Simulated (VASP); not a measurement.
**Geometry relaxation of CaNi2 (part 1 of 2)**

The run: geometry relaxation of CaNi2 (Fd-3m, 6 atoms in the cell). Method and program: Kohn-Sham DFT of a periodic cell, SCAN, VASP PAW PBE potentials, recommended (VASP 6.6.1).

The structure derives from a Materials Project entry. The run did not end well.

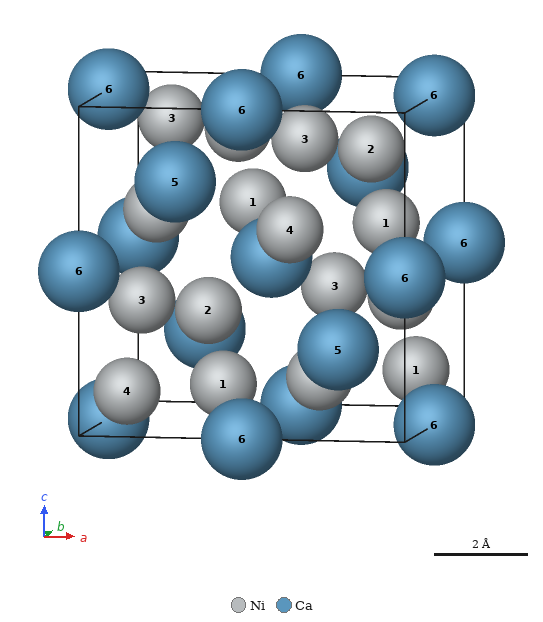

Figure 1. The input geometry (spheres-only view of the cell 4 times as large as that of the calculation, set on its symmetry axes, seen slightly off an axis; atoms are numbered from 1 in the order of the input).

## INCAR
```
SYSTEM = CaNi2
PREC = Accurate
ENCUT = 600
EDIFF = 1E-6
ISMEAR = -1
SIGMA = 0.05
LREAL = .False.
LASPH = .True.
NELM = 120
ALGO = Normal
ISIF = 3
LWAVE = .False.
LCHARG = .False.
ISPIN = 2
MAGMOM = 1 1 1 1 0 0
LORBIT = 11
LMAXMIX = 4
METAGGA = SCAN
LMIXTAU = .True.
IBRION = 2
NSW = 40
EDIFFG = -0.01
```

## KPOINTS
```
Automatic mesh
0
Gamma
  7 7 7
  0 0 0
```

## POSCAR
```
CaNi2
1.0
    0.0000000000      3.5626648874      3.5626648874
    3.5626648874      0.0000000000      3.5626648874
    3.5626648874      3.5626648874      0.0000000000
Ni Ca
4 2
Direct
    0.1250000000      0.1250000000      0.6250000000
    0.1250000000      0.6250000000      0.1250000000
    0.6250000000      0.1250000000      0.1250000000
    0.1250000000      0.1250000000      0.1250000000
    0.7500000000      0.7500000000      0.7500000000
    0.5000000000      0.5000000000      0.5000000000
```

Run as:
```bash
cat potpaw_PBE.64/Ni/POTCAR potpaw_PBE.64/Ca_sv/POTCAR > POTCAR
mpirun -np 1 vasp_std > vasp.out
```

## OSZICAR
```
N       E                     dE             d eps       ncg     rms          rms(c)
DAV:   1     0.541563801941E+03    0.54156E+03   -0.30998E+04  3040   0.223E+03
DAV:   2    -0.450770979921E+02   -0.58664E+03   -0.57000E+03  3060   0.498E+02
DAV:   3    -0.962821932787E+02   -0.51205E+02   -0.47950E+02  3478   0.169E+02
DAV:   4    -0.103573542943E+03   -0.72913E+01   -0.72193E+01  5694   0.386E+01
DAV:   5    -0.103794057286E+03   -0.22051E+00   -0.22025E+00  4312   0.757E+00    0.338E+01
DAV:   6    -0.128416738317E+03   -0.24623E+02   -0.33525E+02  3944   0.228E+02    0.689E+01
DAV:   7    -0.901565237676E+02    0.38260E+02   -0.98275E+01  3898   0.913E+01    0.197E+01
DAV:   8    -0.848656293641E+02    0.52909E+01   -0.11647E+01  3880   0.318E+01    0.665E+00
DAV:   9    -0.847215193102E+02    0.14411E+00   -0.18769E+00  4896   0.836E+00    0.370E+00
DAV:  10    -0.845180914559E+02    0.20343E+00   -0.72165E-01  4388   0.739E+00    0.924E-01
DAV:  11    -0.845398651439E+02   -0.21774E-01   -0.15683E-01  4266   0.306E+00    0.519E-01
DAV:  12    -0.845364985947E+02    0.33665E-02   -0.54687E-02  3896   0.222E+00    0.310E-01
DAV:  13    -0.845385464828E+02   -0.20479E-02   -0.30907E-02  3146   0.159E+00    0.145E-01
DAV:  14    -0.845391871127E+02   -0.64063E-03   -0.12413E-02  3104   0.978E-01    0.212E-01
DAV:  15    -0.845381937415E+02    0.99337E-03   -0.34760E-03  3768   0.535E-01    0.429E-02
DAV:  16    -0.845384667271E+02   -0.27299E-03   -0.96765E-04  3702   0.247E-01    0.661E-02
DAV:  17    -0.845383237668E+02    0.14296E-03   -0.26307E-04  3946   0.130E-01    0.521E-02
DAV:  18    -0.845383208697E+02    0.28971E-05   -0.14838E-04  3562   0.109E-01    0.231E-02
DAV:  19    -0.845382700510E+02    0.50819E-04   -0.22562E-05  3710   0.344E-02    0.198E-02
DAV:  20    -0.845381502730E+02    0.11978E-03   -0.39911E-05  3724   0.574E-02    0.328E-03
DAV:  21    -0.845381190909E+02    0.31182E-04   -0.71956E-06  2802   0.215E-02    0.350E-03
DAV:  22    -0.845380944216E+02    0.24669E-04   -0.14521E-06  2016   0.109E-02    0.201E-03
DAV:  23    -0.845380736277E+02    0.20794E-04   -0.54679E-07  1562   0.616E-03    0.115E-03
DAV:  24    -0.845380507677E+02    0.22860E-04   -0.58570E-07  1556   0.730E-03    0.117E-03
DAV:  25    -0.845380435754E+02    0.71923E-05   -0.19968E-07  1556   0.398E-03    0.568E-04
DAV:  26    -0.845380460335E+02   -0.24582E-05   -0.43869E-08  1556   0.160E-03    0.460E-04
DAV:  27    -0.845380447753E+02    0.12582E-05   -0.32945E-08  1556   0.176E-03    0.224E-04
DAV:  28    -0.845380455216E+02   -0.74633E-06   -0.17201E-08  1556   0.109E-03
   1 F= -.84538046E+02 E0= -.84517286E+02  d E =-.845380E+02  mag=     0.6155
       N       E                     dE             d eps       ncg     rms          rms(c)
DAV:   1    -0.854404642050E+02   -0.90242E+00   -0.96596E+00  3280   0.323E+01    0.943E+00
DAV:   2    -0.877855158926E+02   -0.23451E+01   -0.20759E+01  3852   0.505E+01    0.166E+01
DAV:   3    -0.845523330632E+02    0.32332E+01   -0.10118E+01  3758   0.324E+01    0.140E+00
DAV:   4    -0.845469314922E+02    0.54016E-02   -0.50316E-01  4864   0.444E+00    0.121E+00
DAV:   5    -0.845374880482E+02    0.94434E-02   -0.76033E-02  5112   0.202E+00    0.373E-01
DAV:   6    -0.845385303860E+02   -0.10423E-02   -0.35543E-03  4166   0.452E-01    0.221E-01
DAV:   7    -0.845403118624E+02   -0.17815E-02   -0.22112E-03  4150   0.414E-01    0.151E-01
DAV:   8    -0.845402930977E+02    0.18765E-04   -0.14643E-03  5514   0.266E-01    0.541E-02
DAV:   9    -0.845404740114E+02   -0.18091E-03   -0.12753E-04  3276   0.969E-02    0.300E-02
DAV:  10    -0.845405357694E+02   -0.61758E-04   -0.29948E-05  4290   0.471E-02    0.194E-02
DAV:  11    -0.845406412967E+02   -0.10553E-03   -0.19207E-05  3296   0.420E-02    0.139E-02
```

## Parts of OUTCAR
```
SYSTEM = CaNi2
   PREC = Accurate
   ENCUT = 600
   EDIFF = 1E-6
   ISMEAR = -1
   LREAL = .False.
   LASPH = .True.
   NELM = 120
   ISIF = 3
   ISPIN = 2
   LORBIT = 11
   METAGGA = SCAN
   IBRION = 2
   NSW = 40
   EDIFFG = -0.01

 ion  position               nearest neighbor table
   1  0.125  0.125  0.625-   4 2.52   2 2.52   3 2.52   4 2.52   2 2.52   3 2.52   5 2.95   5 2.95
                             6 2.95   6 2.95   5 2.95   6 2.95
   2  0.125  0.625  0.125-   4 2.52   1 2.52   1 2.52   3 2.52   4 2.52   3 2.52   6 2.95   5 2.95
                             5 2.95   6 2.95   5 2.95   6 2.95
   3  0.625  0.125  0.125-   4 2.52   1 2.52   2 2.52   1 2.52   2 2.52   4 2.52   6 2.95   5 2.95
                             6 2.95   5 2.95   6 2.95   5 2.95
   4  0.125  0.125  0.125-   1 2.52   2 2.52   3 2.52   1 2.52   2 2.52   3 2.52   5 2.95   6 2.95
                             5 2.95   6 2.95   5 2.95   6 2.95
   5  0.750  0.750  0.750-   1 2.95   2 2.95   3 2.95   2 2.95   3 2.95   4 2.95   1 2.95   3 2.95
                             4 2.95   1 2.95   2 2.95   4 2.95   6 3.09   6 3.09   6 3.09   6 3.09
   6  0.500  0.500  0.500-   1 2.95   2 2.95   4 2.95   1 2.95   3 2.95   4 2.95   2 2.95   3 2.95
                             4 2.95   1 2.95   2 2.95   3 2.95   5 3.09   5 3.09   5 3.09   5 3.09

  LATTYP: Found a face centered cubic cell.
 ALAT       =     7.1253297748

  Lattice vectors:

 A1 = (   0.0000000000,   3.5626648874,   3.5626648874)
 A2 = (   3.5626648874,   0.0000000000,   3.5626648874)
 A3 = (   3.5626648874,   3.5626648874,   0.0000000000)

Analysis of symmetry for initial positions (statically):
=====================================================================
 Subroutine PRICEL returns:
 Original cell was already a primitive cell.

 Routine SETGRP: Setting up the symmetry group for a
 face centered cubic supercell.

 Subroutine GETGRP returns: Found 48 space group operations
 (whereof 24 operations were pure point group operations)
 out of a pool of 48 trial point group operations.

The static configuration has the point symmetry T_d .
 The point group associated with its full space group is O_h .

Analysis of symmetry for dynamics (positions and initial velocities):
=====================================================================
 Subroutine PRICEL returns:
 Original cell was already a primitive cell.

 Routine SETGRP: Setting up the symmetry group for a
 face centered cubic supercell.

 Subroutine GETGRP returns: Found 48 space group operations
 (whereof 24 operations were pure point group operations)
 out of a pool of 48 trial point group operations.

The dynamic configuration has the point symmetry T_d .
 The point group associated with its full space group is O_h .

Analysis of structural, dynamic, and magnetic symmetry:
=====================================================================
 Subroutine PRICEL returns:
 Original cell was already a primitive cell.

 Routine SETGRP: Setting up the symmetry group for a
 face centered cubic supercell.

 Subroutine GETGRP returns: Found 48 space group operations
 (whereof 24 operations were pure point group operations)
 out of a pool of 48 trial point group operations.

The overall configuration has the point symmetry T_d .
 The point group associated with its full space group is O_h .

 Subroutine INISYM returns: Found 48 space group operations
 (whereof 24 operations are pure point group operations),
 and found     1 'primitive' translations

----------------------------------------------------------------------------------------

                                     Primitive cell

  volume of cell :      90.4388

  direct lattice vectors                    reciprocal lattice vectors
     0.000000000  3.562664887  3.562664887    -0.140344381  0.140344381  0.140344381
     3.562664887  0.000000000  3.562664887     0.140344381 -0.140344381  0.140344381
     3.562664887  3.562664887  0.000000000     0.140344381  0.140344381 -0.140344381

  length of vectors
     5.038369002  5.038369002  5.038369002     0.243083599  0.243083599  0.243083599

  position of ions in fractional coordinates (direct lattice)
     0.125000000  0.125000000  0.625000000
     0.125000000  0.625000000  0.125000000
     0.625000000  0.125000000  0.125000000
     0.125000000  0.125000000  0.125000000
     0.750000000  0.750000000  0.750000000
     0.500000000  0.500000000  0.500000000

  ion indices of the primitive-cell ions
   primitive index   ion index
                 1           1
                 2           2
                 3           3
                 4           4
                 5           5
                 6           6

----------------------------------------------------------------------------------------

 KPOINTS: Automatic mesh

Automatic generation of k-mesh.
 Grid dimensions read from file:
 generate k-points for:    7    7    7

 Generating k-lattice:

  Cartesian coordinates                     Fractional coordinates (reciprocal lattice)
    -0.020049197  0.020049197  0.020049197     0.142857143  0.000000000  0.000000000
     0.020049197 -0.020049197  0.020049197     0.000000000  0.142857143  0.000000000
     0.020049197  0.020049197 -0.020049197     0.000000000  0.000000000  0.142857143

  Length of vectors
     0.034726228  0.034726228  0.034726228

  Shift w.r.t. Gamma in fractional coordinates (k-lattice)
     0.000000000  0.000000000  0.000000000

 Subroutine IBZKPT returns following result:
 ===========================================

 Found     20 irreducible k-points:

 Following reciprocal coordinates:
            Coordinates               Weight
  0.000000  0.000000  0.000000      1.000000
  0.142857  0.000000  0.000000      8.000000
  0.285714  0.000000  0.000000      8.000000
  0.428571  0.000000  0.000000      8.000000
  0.142857  0.142857  0.000000      6.000000
  0.285714  0.142857  0.000000     24.000000
  0.428571  0.142857  0.000000     24.000000
 -0.428571  0.142857  0.000000     24.000000
 -0.285714  0.142857  0.000000     24.000000
 -0.142857  0.142857  0.000000     12.000000
  0.285714  0.285714  0.000000      6.000000
  0.428571  0.285714  0.000000     24.000000
 -0.428571  0.285714  0.000000     24.000000
 -0.285714  0.285714  0.000000     12.000000
  0.428571  0.428571  0.000000      6.000000
 -0.428571  0.428571  0.000000     12.000000
  0.428571  0.285714  0.142857     24.000000
 -0.428571  0.285714  0.142857     48.000000
 -0.428571  0.428571  0.142857     24.000000
 -0.285714  0.428571  0.142857     24.000000
   k-points           NKPTS =     20   k-points in BZ     NKDIM =     20   number of bands    NBANDS=     38
   number of dos      NEDOS =    301   number of ions     NIONS =      6
   total plane-waves  NPLWV =  64000
   dimension x,y,z NGX =    40 NGY =   40 NGZ =   40
   dimension x,y,z NGXF=    80 NGYF=   80 NGZF=   80
   ions per type =               4   2
   NGX,Y,Z   is equivalent  to a cutoff of  13.20, 13.20, 13.20 a.u.
   NGXF,Y,Z  is equivalent  to a cutoff of  26.40, 26.40, 26.40 a.u.
 SYSTEM =  CaNi2
   PREC   = accura    normal or accurate (medium, high low for compatibility)
   ISTART =      0    job   : 0-new  1-cont  2-samecut
   ICHARG =      2    charge: 1-file 2-atom 10-const
   ISPIN  =      2    spin polarized calculation?
   LNONCOLLINEAR =      F non collinear calculations
   LSORBIT =      F    spin-orbit coupling
   LASPH  =      T    aspherical Exc in radial PAW
   ENCUT  =  600.0 eV  44.10 Ry    6.64 a.u.  10.06 10.06 10.06*2*pi/ulx,y,z
   NELM   =    120;   NELMIN=  2; NELMDL= -5     # of ELM steps
   EDIFF  = 0.1E-05   stopping-criterion for ELM
   LREAL  =      F    real-space projection
   EDIFFG = -.1E-01   stopping-criterion for IOM
   NSW    =     40    number of steps for IOM
   IBRION =      2    ionic relax: 0-MD 1-quasi-New 2-CG
   NFREE  =      1    steps in history (QN), initial steepest desc. (CG)
   ISIF   =      3    stress and relaxation
   ISYM   =      2    0-nonsym 1-usesym 2-fastsym
   POTIM  = 0.5000    time-step for ionic-motion
   TEBEG  =    0.0;   TEEND  =   0.0 temperature during run
   PSTRESS=    0.0 pullay stress
   NELECT =      60.0000    total number of electrons
   NUPDOWN=      -1.0000    fix difference up-down
   EMIN   =  10.00;   EMAX   =-10.00  energy-range for DOS
   EFERMI =   0.00;   METHOD = LEGACY
   ISMEAR =    -1;   SIGMA  =   0.05  broadening in eV -4-tet -1-fermi 0-gaus
   EFERMI_NEDOS =   21; number of points for ismear=-14 and -15
   IALGO  =     38    algorithm
   IMIX   =      4    mixing-type and parameters
     AMIX     =   0.40;   BMIX     =  1.00
     AMIX_MAG =   1.60;   BMIX_MAG =  1.00
  volume/ion in A,a.u.               =      15.07       101.72
  Fermi-wavevector in a.u.,A,eV,Ry     =   1.427820  2.698189 27.737808  2.038671
  Thomas-Fermi vector in A             =   2.547949
   LORBIT       =     11    0 simple, 1 ext, 2 COOP (PROOUT), +10 PAW based schemes
   METAGGA = SCAN    functional components
   LHFCALC =     F    Hartree Fock is set to
   AEXX    =    0.0000 exact exchange contribution
   IVDW    =     0    specifies the selected vdW correction
   LEPSILON=     F    determine dielectric tensor
   LRPA    =     F    only Hartree local field effects (RPA)
 conjugate gradient relaxation of ions
 spin polarized calculation
  energy-cutoff  :      600.00
  volume of cell :       90.44
 maximum number of plane-waves:      3028
   NGX = 21   NGY = 21   NGZ = 21

--------------------------------------- Ionic step        1  -------------------------------------------

 number of electron      60.0000010 magnetization       0.6154907

 Free energy of the ion-electron system (eV)
  ---------------------------------------------------
  ext. energy  EPLUGINS =         0.00000000
  ---------------------------------------------------
  free energy    TOTEN  =       -84.53804552 eV

  energy without entropy =      -84.49652633  energy(sigma->0) =      -84.51728593

 E-fermi :   6.4239     XC(G=0): -12.4900     alpha+bet :-14.5380

 val. band max:        6.4021070213   @ k =   0.4286   0.2857   0.1429
 cond. band min:       6.4390264133   @ k =  -0.4286   0.2857   0.0000
 fundamental gap:      0.0369193920
 Fermi energy:         6.4238759636

 spin component 1

 k-point     1 :       0.0000    0.0000    0.0000
  band No.  band energies     occupation
      1     -35.6549      1.00000
      2     -35.4881      1.00000
      3     -15.9380      1.00000
      4     -15.9378      1.00000
      5     -15.9378      1.00000
      6     -15.6026      1.00000
      7     -15.6024      1.00000
      8     -15.6024      1.00000
      9      -0.9728      1.00000
     10       2.8254      1.00000
     11       3.0700      1.00000
     12       3.0700      1.00000
     13       3.0700      1.00000
     14       3.9514      1.00000
     15       3.9514      1.00000
     16       3.9529      1.00000
     17       3.9529      1.00000
     18       3.9530      1.00000
     19       5.4744      1.00000
     20       5.4744      1.00000
     21       5.4745      1.00000
     22       5.4869      1.00000
     23       5.4871      1.00000
     24       5.4871      1.00000
     25       5.5316      1.00000
     26       5.5316      1.00000
     27       6.3836      0.69128
     28       6.3836      0.69127
     29       6.3838      0.69026
     30       6.9979      0.00001
     31       6.9979      0.00001
     32       6.9979      0.00001
     33       6.9986      0.00001
     34       6.9986      0.00001
     35       7.1574      0.00000
     36       9.4159      0.00000
     37       9.4159      0.00000
     38       9.4159      0.00000
```

Timing: the SCAN cell relaxation behind this (6 atoms in its input) was stopped at its time limit after 26 min of wall time on one MPI rank of Intel Xeon Platinum 8488C (Sapphire Rapids). The host was shared, so the time is rough.
